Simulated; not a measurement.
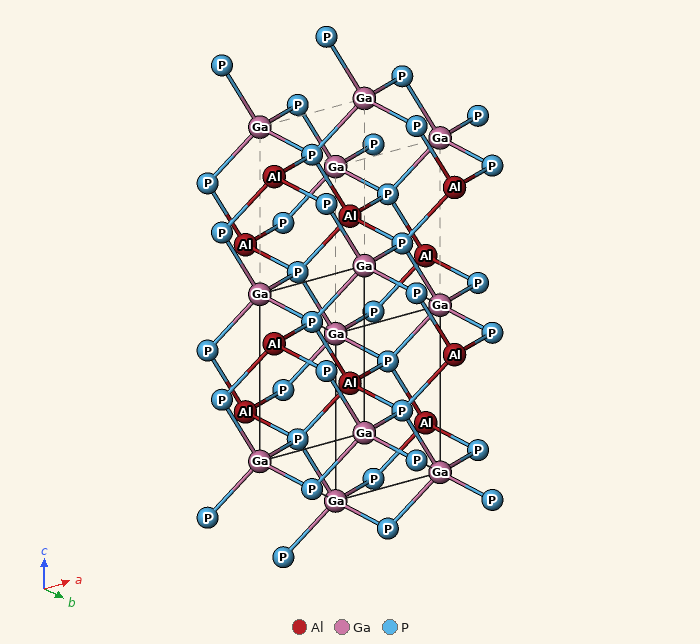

AlGaP₂ (space group P-4m2, No. 115): the end point of a relaxation with DFT, HSE06, plane waves, PAW.

Bonds are taken as Al–P below 2.7 Å and Ga–P below 2.7 Å; no other contact counts. The graph is simplified in the usual way: terminal and isolated atoms are pruned, two-connected atoms become edges.

What kind of net remains, and which atoms are its nodes?

A uninodal 4-connected, three-periodic net: Al, Ga and P are 4-connected nodes.

Which named net is it?

It is the dia net, known from diamond, zinc blende and cristobalite.

Is the net interpenetrated?

It is a single net, without interpenetration.

Give the first six terms of the coordination sequence (nodes one, two, three … edges away).

Al, Ga and P: 4, 12, 24, 42, 64, 92.

The simplified net, drawn on the atoms' positions. Nodes are coloured by element. Edges to nodes outside the piece are drawn as stubs.

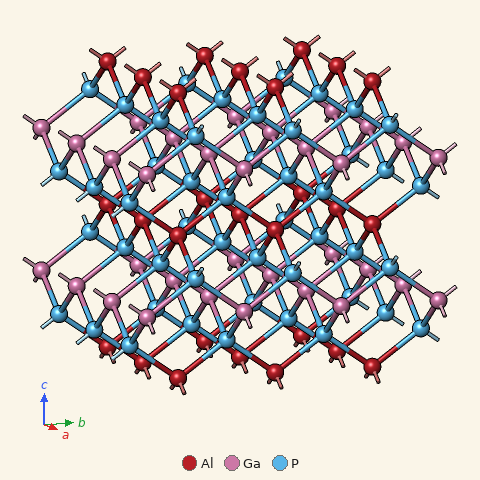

Time and hardware: the HSE06 relaxation behind this (4 atoms in its input) took 2.5 min of wall time on 2 threads of Arm Neoverse N1, with a peak memory of 1.4 GiB. The host was shared with other jobs. The program was a development build.
